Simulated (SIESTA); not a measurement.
System: cubic perovskite-type CsSnBr₃, space group Pm-3m, 5 atoms in the cell. The cell is scaled uniformly. Level of theory: LDA, PseudoDojo 0.4 standard (LDA files), no spin polarisation, no spin-orbit coupling, 4×4×4 k mesh; code SIESTA 5.4.2.

At 40.61 Å³/atom the lowest conduction levels at the points plotted lie 0.52 eV (R), 1.04 eV (M), 1.49 eV (X) and 2.33 eV (Γ) above the valence top at R.

How does each level move from 38.22 Å³/atom to 42.20 Å³/atom?

R rises by 0.49 eV, M rises by 0.40 eV, X rises by 0.32 eV and Γ rises by 0.55 eV. Straight lines against ln V have slopes of +4.9 eV at R, +4.0 eV at M, +3.3 eV at X and +5.6 eV at Γ. The lowest is the one at R, over the whole range, so among these points the gap stays direct.

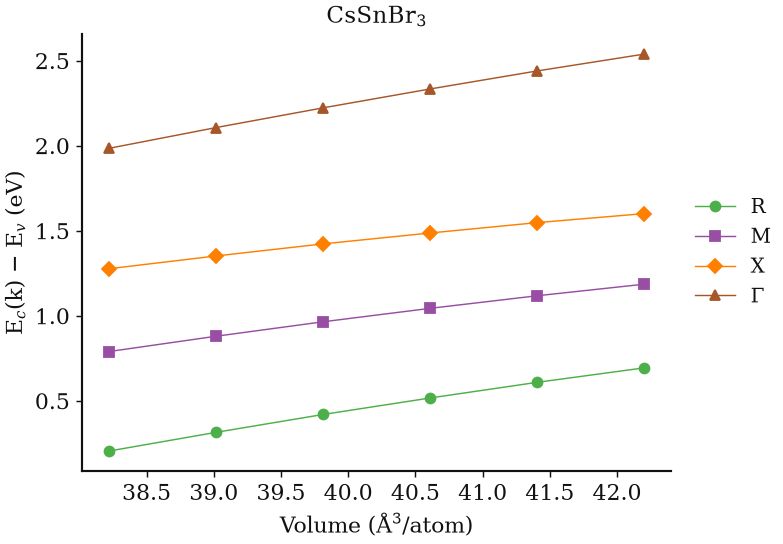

Lowest conduction level at each named k point, counted from the valence-band top at R.

| volume | R (eV) | M (eV) | X (eV) | Γ (eV) |
| --- | --- | --- | --- | --- |
| 38.22 Å³/atom | 0.21 | 0.79 | 1.28 | 1.99 |
| 39.02 Å³/atom | 0.32 | 0.88 | 1.35 | 2.11 |
| 39.81 Å³/atom | 0.42 | 0.97 | 1.42 | 2.22 |
| 40.61 Å³/atom | 0.52 | 1.04 | 1.49 | 2.33 |
| 41.41 Å³/atom | 0.61 | 1.12 | 1.55 | 2.44 |
| 42.20 Å³/atom | 0.70 | 1.19 | 1.60 | 2.54 |

The basis of atomic orbitals isn't converged, which shifts gaps and empty levels. Spin-orbit coupling is left out, which matters for Sn and Br. LDA, GGA and most meta-GGA functionals understate gaps. The cell is a database's computed one.

Timing: 6 timed runs behind this (LDA single point; inputs of 5 atoms) took 1.8 to 2.3 min of wall time each (median 1.9 min), on one thread of Intel Xeon at 2.5 GHz (Skylake/Cascade Lake). Launch command of the longest: `siesta < CsSnBr3.fdf > CsSnBr3.out 2>&1`. The hosts were shared, so the times are rough.
